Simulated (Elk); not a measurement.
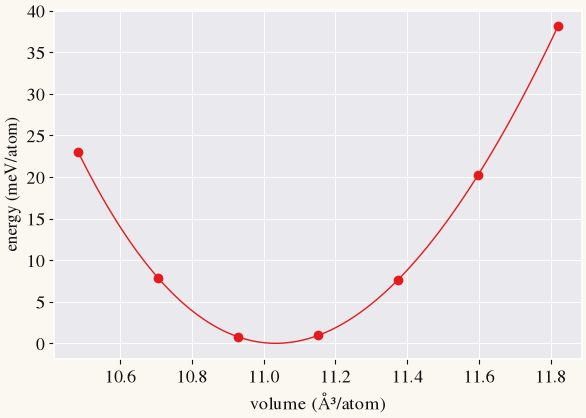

The plot gives the computed energy against volume.

Computed with Elk 11.2.3 (patched build): all-electron LAPW DFT, no spin polarisation; energies at scaled volumes of the given cell, shape and fractions fixed, counted from the fit's minimum, third-order Birch-Murnaghan fit. Level: PBE.

Question: For which of these solids was it computed?
A. KCl, Pm-3m (No. 221)
B. TiRu, Pm-3m (No. 221)
C. HfO₂, Fm-3m (No. 225)

Answer: C, HfO₂: energy from 0.78 meV/atom to 38.14 meV/atom, V0 11.03 Å³/atom, B0 245 GPa. The others give: KCl, energy from 0.01 meV/atom to 6.06 meV/atom, V0 28.21 Å³/atom, B0 18.7 GPa; TiRu, energy from 0.29 meV/atom to 60.73 meV/atom, V0 14.63 Å³/atom, B0 216 GPa.

Timing: 3 timed runs behind this (inputs of 2 to 3 atoms) needed 2 to 8.6 min of wall time each, on 4 threads of Arm Neoverse V1 or Arm Neoverse V2. The hosts were shared with other jobs.
